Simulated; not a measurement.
## Single-point calculation of MoSi₂

- system: MoSi₂ (3 atoms in the cell)
- method: DFT PBE, scalar-relativistic, plane waves, PAW, PAW set soft_1, no spin polarisation

The structure derives from an entry of the Crystallography Open Database. Figures and captions count atoms from 1; the log counts them from 0 in places.

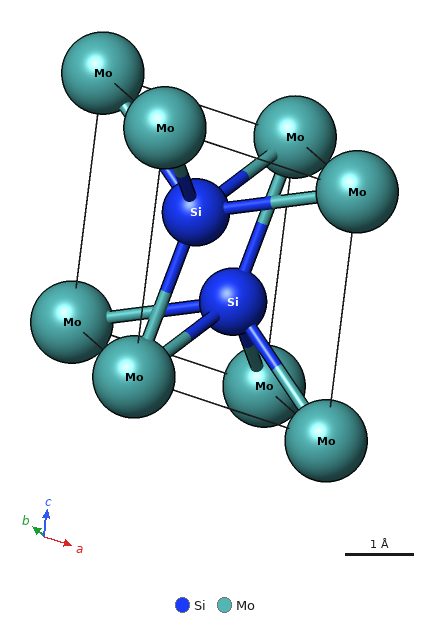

*The structure (ball-and-stick view of the reduced cell, seen slightly off an axis). An atom can appear more than once, as a periodic image.*

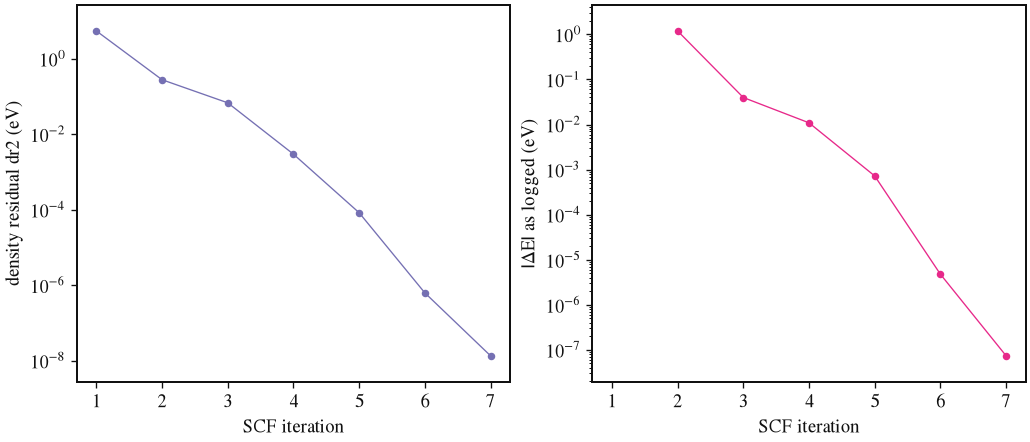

*Convergence of the self-consistent field: density residual dr2 and size of the energy change against the SCF iteration.*

The residual falls at every step.

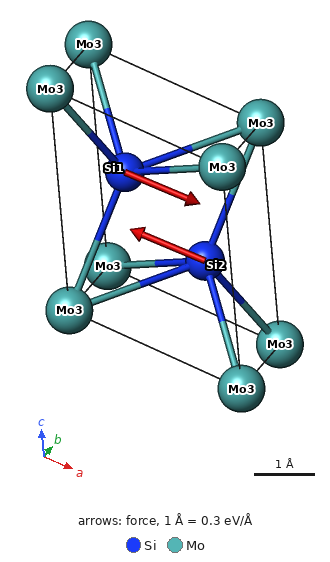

*Forces on the atoms as red arrows (ball-and-stick view of the reduced cell, seen slightly off an axis; atoms are numbered from 1 in the order of the input).*

The largest act on Si1, Si2 (0.42 eV/Å). The geometry is not a stationary point of this energy.

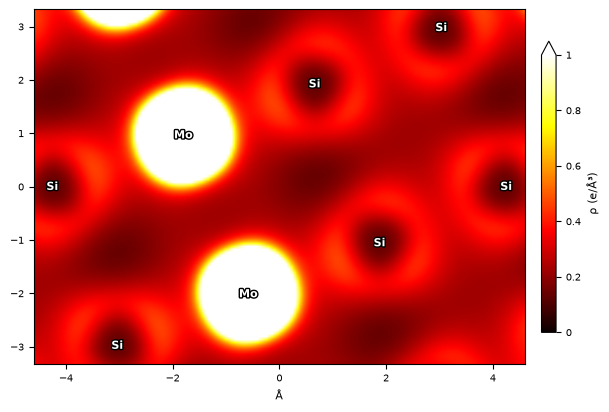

*Valence electron density on the (010) plane of the conventional cell.*

Si–Mo (2.64 Å): ρ at the midpoint is about 0.39 e/Å³. Away from the nuclei the density in this plane falls to 0.14 e/Å³ at its lowest. The plotted fields are those of the smooth pseudo-waves, so they aren't physical inside the PAW spheres.

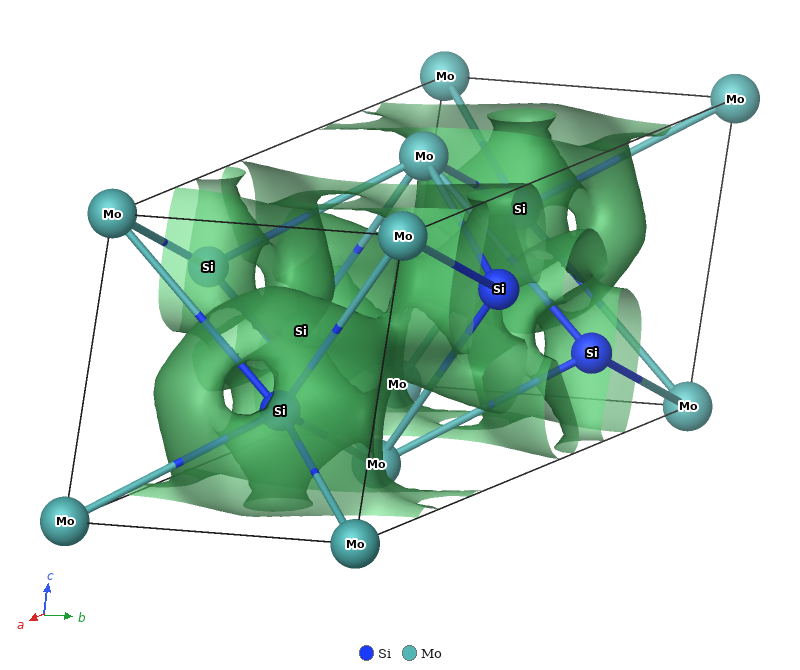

*Isosurface of the electron localisation function at 0.55 (green), seen slightly off an axis. Only the valence region is drawn (cores and ρ < 0.01 e/Å³ removed). Sticks mark near contacts. The outline is the cell set on symmetry axes.*

The ELF exceeds this value in sheets that run through the cell in two directions, counted in one cell of 6 atoms. Along the contacts the grid gives the following. Si–Mo (2.59 Å): the ELF is about 0.40 at the midpoint. Si–Mo (2.64 Å): the ELF is about 0.40 at the midpoint.

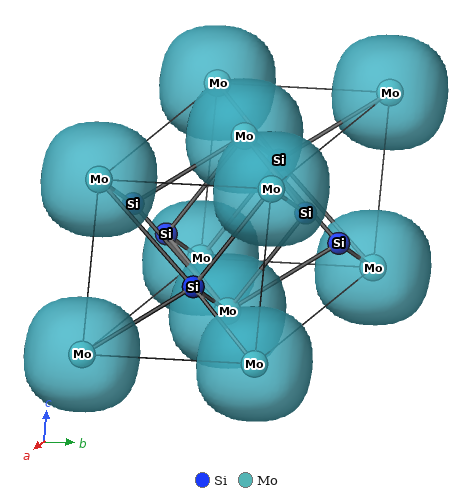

*Isosurface of the valence charge density (pseudo) at 0.5 e/Å³ (cyan), seen slightly off an axis. Sticks mark near contacts. The outline is the cell set on symmetry axes.*

At this value the density breaks into separate islands; it holds about 50 % of the electrons treated as valence (semicore included). It is pinched off along the Si–Mo (2.59 Å) and Si–Mo (2.64 Å) contacts. On the grid the lowest density along these lines, outside the cores, is 0.4 e/Å³ (Si–Mo, 2.59 Å) and 0.38 e/Å³ (Si–Mo, 2.64 Å).

These pictures come from the run below.

The input
```yaml
crystal:
  lattice:
    - [-1.6084858705, 1.6084858705, 3.9366136217]
    - [1.6084858705, -1.6084858705, 3.9366136217]
    - [1.6084858705, 1.6084858705, -3.9366136217]
  atoms:
    - { symbol: Si, position: [0.3350971189, 0.3227563204, -0.0123407985] }
    - { symbol: Si, position: [0.6649028811, 0.6772436796, 0.0123407985] }
    - { symbol: Mo, position: [0.0, 0.0, 0.0] }
basis:
  ecutwfc: 420
kpoints:
  mp_grid: { grid: [18, 18, 18] }
hamiltonian:
  xc: pbe
  pseudopotentials: { kind: paw, paw: { folder: soft_1 } }
scf:
  occupations: { method: gaussian, width: 0.15 }
output:
  forces: true
  stress: true
  eigenvalues: true
  write_density: true
  write_potential: true
  elf: true
  volumetric_format: npy
```

Launched with:
```bash
dft run input.yaml --threads 2 --pin off --max-ram 4096MiB --backend cpu --events-out ev --progress --plain --runs-dir out
```

The program's output
```
Engine: dft, aarch64-unknown-linux-gnu
Pseudopotentials: kind: paw
Pseudopotential: Si, paw, valence charge 4, recommended cutoff 420 eV (normal), [file]
Pseudopotential: Mo, paw, valence charge 14, recommended cutoff 420 eV (normal), [file]
Functional definition: PBE
  parameter kappa = 0.804
  parameter beta = 0.06672455060314922
  exchange = pbe_x(kappa = kappa, mu = beta*pi^2/3)
  correlation = pbe_c(beta = beta)
Crystal: 3 atoms, lattice volume = 40.740 Å³
Basis set: ecut = 420 eV, 793 PW (Γ), exchange–correlation on 64×64×64 points (8 copies of the dense FFT grid, shifted against one another)
Bands: 15, of which v1, the nominal top of the filled ones, is band 11 counted from 1 (10 counted from 0)
Symmetry: 4 space group operations
Space group: C2/m (ITA 12), of the structure as read, at distance tolerance 3.4e-5 Å
k-points: 1550 of 5832
Non-local potential: Si, projectors of the file, l = 0: 2, l = 1: 2, l = 2: 1
Non-local potential: Mo, projectors of the file, l = 0: 3, l = 1: 2, l = 2: 2, l = 3: 1
PAW form: soft (Blöchl's): semilocal exchange-correlation on the pseudo side does not see the compensation charge
PAW one-centre angular grid: Si, 110 points (default); XC on 64 Gauss nodes
PAW one-centre angular grid: Mo, 590 points (default); XC on 64 Gauss nodes
Initial density: superposition of atomic densities (chi_scale 0.1, normalization cell, long waves kept (reshape's long-wave potential 0.00 eV rms))
Initial wavefunctions: pseudopotential atomic-orbital guess
Functional: x = pbe(κ = 0.804, μ = 0.2195149727645171), c = pbe(β = 0.06672455060314922)
SCF iter   1: F=—  HF=-6230.385584 eV  |F-HF|=—  |Δ(HF+E_count)|=         —  Δρ=9.29e-2  dr2=5.44e0  ethr=3.10e-3  ⟨swp⟩=5.4  Hψ=134741  notcnv=0
preconditioner: auto → Kerker (q_TF=auto, 2.462 Å⁻¹)  [metal: Δε(μ)=0.001 eV  Ē_g=8.034 eV  σ=0.150 eV  W_gap=0.00  n_scr=10 (ndim 8)  ℏωp=21.8 eV  f_vac=0.000  D(μ)=0.60/eV (n_scr^D=2)]
SCF iter   2: F=—  HF=-6229.196637 eV  |F-HF|=—  |Δ(HF+E_count)|=    1.19e0  Δρ=3.05e-2  dr2=2.77e-1  ethr=3.10e-3  ⟨swp⟩=2.5  Hψ=58383  notcnv=0  defer=6
SCF iter   3: F=—  HF=-6229.156980 eV  |F-HF|=—  |Δ(HF+E_count)|=   3.97e-2  Δρ=1.51e-2  dr2=6.77e-2  ethr=1.26e-3  ⟨swp⟩=2.4  Hψ=34023  notcnv=0  defer=6
SCF iter   4: F=—  HF=-6229.146061 eV  |F-HF|=—  |Δ(HF+E_count)|=   1.09e-2  Δρ=2.60e-3  dr2=2.95e-3  ethr=3.08e-4  ⟨swp⟩=2.8  Hψ=35615  notcnv=0  defer=6
SCF iter   5: F=—  HF=-6229.145338 eV  |F-HF|=—  |Δ(HF+E_count)|=   7.23e-4  Δρ=3.37e-4  dr2=8.28e-5  ethr=1.34e-5  ⟨swp⟩=2.9  Hψ=38445  notcnv=0  defer=6
SCF iter   6: F=—  HF=-6229.145333 eV  |F-HF|=—  |Δ(HF+E_count)|=   4.78e-6  Δρ=3.43e-5  dr2=6.23e-7  ethr=3.76e-7  ⟨swp⟩=2.2  Hψ=29753  notcnv=0  defer=6
SCF iter   7: F=-6229.145333 eV  HF=-6229.145333 eV  |F-HF|=4.36e-9  |Δ(HF+E_count)|=   7.41e-8  Δρ=5.75e-6  dr2=1.34e-8  ethr=4.55e-10  ⟨swp⟩=9.6  Hψ=166436  notcnv=0
SCF 1 converged in 7 iterations: F = -6229.145333 eV  dr2 = 1.34e-8
  greatest PAW one-centre occupation: 0.999 electrons in one spin orbital (limit 2), on the Mo atom at site 2 (counted from 0), in its partial waves of l = 0
SCF converged after 7 iterations
Free energy (F): -6229.145333 eV
Harris-Foulkes:  -6229.145333 eV  (|F-HF|=4.36e-9)
Internal energy: -6229.142629 eV  (E = F + TS)
E sigma→0 (E₀):  -6229.143981 eV
Entropy (-TS):   -0.002704 eV (-0.901 meV/atom)
Fermi energy:    15.720829 eV
--- Per-component energies (eV) ---
  E_band       = -51.642495
  E_kinetic    = 511.038887
  E_local      = -1138.661076  (includes V_loc(G=0)·N_el)
  E_nonlocal   = 192.355700
  E_hartree    = 433.512865
  E_xc         = -292.906274
  E_vxc        = -320.438217  (∫ρ·V_xc dr)
  E_paw        = -4234.995305  (= ΣΔE_a)
  E_vpaw       = -162.961388  (= ΣTr[D̂ρ^β])
  E_aug_tail   = 0.000122  (compensation charges beyond the density's cutoff)
  E_ewald      = -1699.487550
  E_smearing   = -0.002704  (= −TS)
  E_closure    = 0.000000  (closes the sum)
  Σ components = -6229.145333   (vs F -6229.145333, Δ=0.00e0)
--- Forces (eV/Å), atoms counted from 1 ---
  atom   1  Si     0.42061597     0.00000000     0.01259202
  atom   2  Si    -0.42061597     0.00000000    -0.01259202
  atom   3  Mo     0.00000000     0.00000000     0.00000000
  max |Σ_I F_I| component: 1.73e-18 eV/Å
--- Stress (GPa, compression-positive) ---
        0.118729       0.000000      -0.492507
        0.000000       0.319041      -0.000000
       -0.492507      -0.000000       0.179573
  P = ⅓ Tr σ = 0.2058 GPa (2.058 kbar)
--- Band table (eV; the first three rows and the last of 1550) ---
  k-point 0: bands = ["-45.0152", "-19.1591", "-19.0833", "-19.0756", "2.3978", "9.4125", "12.2980", "12.7276", "13.1245", "13.1469", "16.0824", "18.7123", "18.9287", "19.1963", "19.3135"]
  k-point 1: bands = ["-45.0142", "-19.1583", "-19.0900", "-19.0817", "2.4925", "9.4968", "11.9301", "12.7525", "12.8936", "13.5389", "15.7186", "18.4391", "19.0241", "19.1225", "19.2986"]
  k-point 2: bands = ["-45.0112", "-19.1569", "-19.1094", "-19.0979", "2.7720", "9.7322", "11.4077", "12.3044", "12.8314", "14.1030", "14.8496", "17.9958", "18.9780", "19.3104", "19.4131"]
  k-point 1549: bands = ["-45.0147", "-19.1808", "-19.0849", "-19.0784", "4.2678", "5.6905", "12.2623", "13.5627", "15.1375", "15.1611", "15.2292", "15.2509", "16.2168", "20.4033", "20.6947"]
```

Results in brief

- outcome: converged
- space group (tolerance 0.01 Å): C2/m (12)
- electrons treated: 22
- free energy: −6229.1453 eV
- Fermi energy: 15.721 eV
- gap on the k-point mesh: none (metallic)
- pressure: 0.21 GPa
- largest force (length of the vector): 0.421 eV/Å
- hardware: 2 threads of Arm Neoverse V2, 24 GiB of memory available, shared host
- wall time: 29 s (CPU time 58 s)
- peak memory: 0.98 GiB
